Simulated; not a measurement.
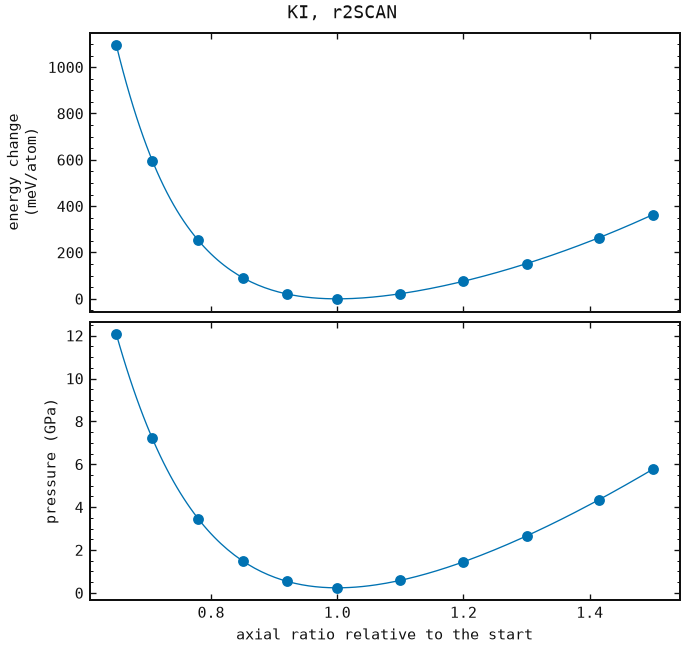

The figure shows the energy change and pressure against relative axial ratio for KI, space group Fm-3m (No. 225).

Structure:
```yaml
crystal:
  lattice:
    - [0.00000, 3.52455, 3.52455]
    - [3.52455, 0.00000, 3.52455]
    - [3.52455, 3.52455, 0.00000]
  atoms:
    - { symbol: K, position: [0.00000, 0.00000, 0.00000] }
    - { symbol: I, position: [0.50000, 0.50000, 0.50000] }
```

Calculation: deformation of a crystal at fixed volume, lengths along the axis scaled against those across it, fractional coordinates fixed, by plane-wave density functional theory with PAW datasets, free energies less that of the undisturbed cell, pressure positive in compression; scalar-relativistic. Level: r2SCAN, no spin polarisation.

- wave cutoff: 500 eV
- k mesh: 6×6×6
- occupations: Gaussian
- smearing width: 0.05 eV
- k shift: (0, 0, 0) (mesh steps)
- start: as given
- path: tetragonal
- axis direction: (0, 0, 1) (Cartesian unit vector)

Question: At which relative axial ratio is the energy change least?

Answer: The lowest computed point is at relative axial ratio 1.000 (0 meV/atom).

Question: How does the pressure vary with relative axial ratio?

Answer: It goes from 12.1 GPa at relative axial ratio 0.650 to 5.8 GPa at 1.500, not monotonically, with a low of 0.2 GPa at 1.000.

Limits of the calculation: reference crystal is not relaxed.

Cost: 10 of the runs behind this (r2SCAN single point; inputs of 2 atoms) took 6.5 to 9.9 s of wall time each (median 9.2 s), on one thread of Arm Neoverse V1. Launch command: `dft run input.yaml --threads 1 --pin off --max-ram 2560MiB --backend cpu --events-out ev --progress --plain --runs-dir out`. The hosts were shared with other jobs. The program was a development build.
